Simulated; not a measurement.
Si2Ni

```yaml
crystal:
  lattice:
    - [5.39141, 2.69570, -2.69570]
    - [0.00000, 2.69570, 2.69570]
    - [0.00000, -2.69570, 2.69570]
  atoms:
    - { symbol: Si, position: [0.75250, 0.00019, 0.25085] }
    - { symbol: Si, position: [0.25250, 0.50019, 0.25085] }
    - { symbol: Si, position: [0.24881, 0.00063, 0.74989] }
    - { symbol: Si, position: [0.74881, 0.50063, 0.74989] }
    - { symbol: Ni, position: [0.99787, 0.00000, 0.99926] }
    - { symbol: Ni, position: [0.49787, 0.50000, 0.99926] }
```

Space group Cm (the run itself found P1); changed on purpose from its base cell (all atoms moved at random, sigma 0.02 A a component); computed without spin polarisation.

Theory: DFT PBEsol, scalar-relativistic, plane waves, PAW.

Core electrons are frozen (PAW), and the valence fields are smoothed inside the atomic spheres.

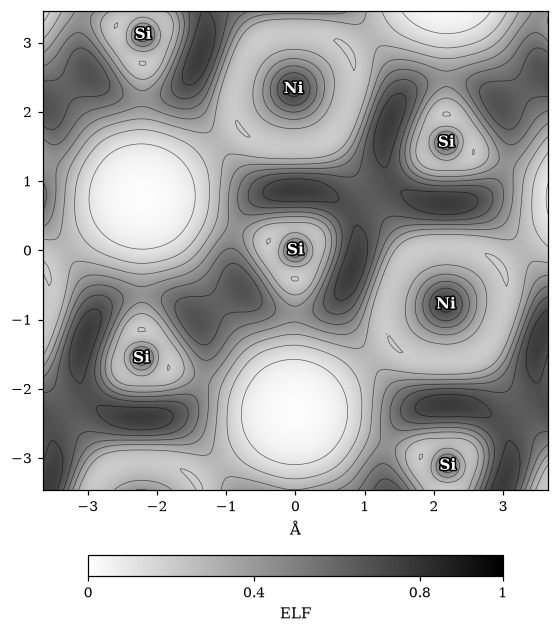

Figure 1. ELF on the (010) plane of the conventional cell.

Q: What does the map show?

A:
- The section cuts through Si and Ni sites.
- Si–Ni (2.33 Å): the ELF peaks at about 0.75 in the valence shell of Si, 0.9 Å from its nucleus, and is about 0.50 at the midpoint.
- The features right at Ni lie inside the PAW spheres, where the map follows smoothed inner orbitals and isn't to be read closely.

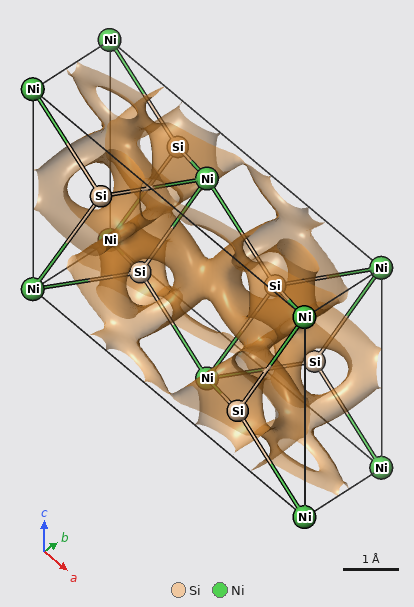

Figure 2. Isosurface of the ELF at 0.6 (orange), seen slightly off an axis. Core shells and regions of very low density are left out. Sticks mark near contacts.

Q: What do the ELF domains correspond to?

A: The ELF exceeds this value in one network that runs through the whole crystal, counted in one cell of 6 atoms. Any copies at cell faces, edges or corners count once. Profiles from the grid: Si–Ni (2.31 Å): the ELF peaks at about 0.75 in the valence shell of Si, 0.9 Å from its nucleus, and is about 0.50 at the midpoint.

Q: Does the calculation give a band gap?

A: It is gapless in this calculation (a metal or semimetal).

Cost: the PBEsol single point behind this (3 atoms in its input) took 19 s of wall time on one thread of AMD EPYC 9R45 (Zen 5), with a peak memory of 0.89 GiB. The command was `dft run input.yaml --threads 1 --pin off --max-ram 2560MiB --backend cpu --events-out ev --progress --plain --runs-dir out`. The host was shared, and the program was a development build.
